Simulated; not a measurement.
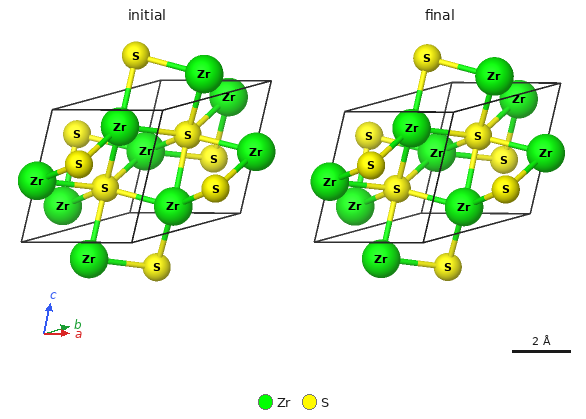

The structure of solid Zr$_{3}$S$_{2}$ (set up in R32) before (left) and after (right) a relaxation, at one scale.

A ball-and-stick model of the cell of the calculation, seen from a free direction.

The run lets cell and atoms move.

Theory: Kohn-Sham DFT of a periodic cell, PBEsol, built-in PAW.

Input file:
```yaml
crystal:
  lattice:
    - [2.9025379727, 1.6757810799, 3.4877732718]
    - [-2.9025379727, 1.6757810799, 3.4877732718]
    - [0.0, -3.3515621597, 3.4877732718]
  atoms:
    - { symbol: Zr, position: [0.838727, 0.5, 0.161273] }
    - { symbol: Zr, position: [0.5, 0.161273, 0.838727] }
    - { symbol: Zr, position: [0.161273, 0.838727, 0.5] }
    - { symbol: S, position: [0.665023, 0.665023, 0.665023] }
    - { symbol: S, position: [0.334977, 0.334977, 0.334977] }
hamiltonian:
  xc: pbesol
  pseudopotentials: { kind: paw }
kpoints:
  mp_grid: { grid: [6, 6, 6] }
scf:
  occupations: { method: fermi_dirac, width: 0.05 }
output:
  forces: true
  stress: true
  eigenvalues: true
relax:
  f_tol: 0.01
  max_steps: 40
  cell: { stress_tol: 0.05 }
```

Launched with:
```bash
dft run input.yaml --threads 2 --pin off --max-ram 5632MiB --backend cpu --events-out ev --progress --plain --runs-dir out
```

Question: Describe what moved and what it gained.

Answer: The atoms keep their places relative to the cell (all moves are under 0.005 Å). The drawn cell changes as follows: a = b = c 4.837 → 4.769 Å (−1.4 %); the volume changes by −4.1 %. Among the contacts that change: Zr–Zr 3.488 → 3.438 Å, Zr–Zr 3.406 → 3.356 Å, Zr–Zr 3.325 → 3.281 Å, S–Zr 2.617 → 2.578 Å. The space group stays R32 (No. 155). Over 2 accepted moves (4 points after the start) the energy falls by 70.0 meV per cell of the calculation. The largest force component goes from 0.13 to 0.0044 eV/Å. The pressure goes from −5.11 to −0.03 GPa. The line search rejected the trial step at point 1 of the run, counted from 0. At 1 point the geometry stayed and the basis and grid were re-selected for the new cell (energy shift of 0.5 meV per cell of the calculation at most each time). At step 1 the optimiser overshot: the energy rose above the start, and later steps came back.

Run time: the PBEsol cell relaxation behind this (5 atoms in its input) took 15 s of wall time on 2 threads of Intel Xeon Platinum 8488C (Sapphire Rapids), with a peak memory of 0.46 GiB. The host was shared, and the program was a development build.
